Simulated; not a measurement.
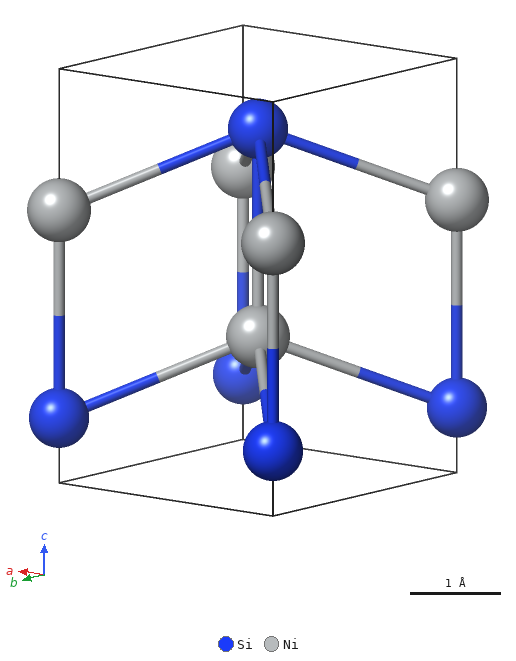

Phonons of solid SiNi at 1.02 times its rest volume, space group Pmmn (No. 59), at the zone centre. A ball-and-stick model of the cell of the calculation, seen from a free direction.

Method: DFT PBE, scalar-relativistic, plane waves, PAW. Set-up: plane-wave cutoff 420 eV; k-point mesh 14 × 12 × 10; occupations fermi dirac; smearing width 0.15 eV; no spin polarisation.

The frequencies depend somewhat on the k-mesh and the smearing.

**Which optical modes does it have, at what frequencies, and is it stable there?**

The calculation's cell holds 4 atoms, so there are 9 optical modes, in 9 levels. The optical modes span 2B₂g + 2B₃g + B₃u + 2A_g + B₂u + B₁u. No level is unstable.

| level | symmetry | frequency (cm⁻¹) | activity |
| --- | --- | --- | --- |
| 1 | B₂g | 169 | Raman-active |
| 2 | B₃g | 179 | Raman-active |
| 3 | B₃u | 230 | infrared-active |
| 4 | A_g | 235 | Raman-active |
| 5 | B₂u | 243 | infrared-active |
| 6 | B₂g | 259 | Raman-active |
| 7 | B₃g | 289 | Raman-active |
| 8 | B₁u | 359 | infrared-active |
| 9 | A_g | 390 | Raman-active |

In this calculation the crystal has no gap, so free carriers would screen its infrared response.

The displacement patterns, 6 of the levels:

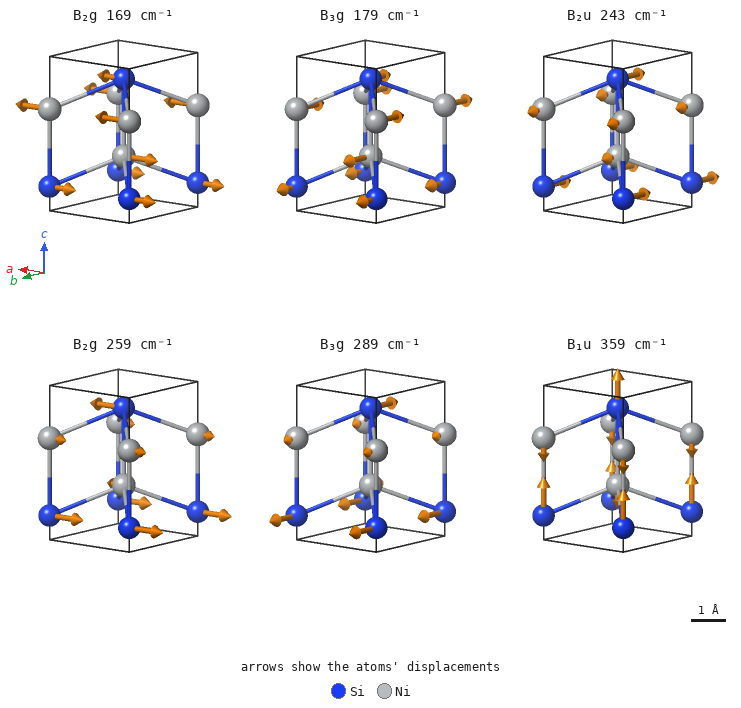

Limits of the set-up: an element that often carries a moment was run without spin polarisation.

Cost: the PBE phonon run behind this took 2.3 min of wall time on 2 threads of Arm Neoverse V1, with a peak memory of 1.7 GiB. Command: `dft run input.yaml --threads 2 --pin off --max-ram 7168MiB --backend cpu --events-out ev --progress --plain --runs-dir out`. The host was shared, so the time is rough. The program was a development build.
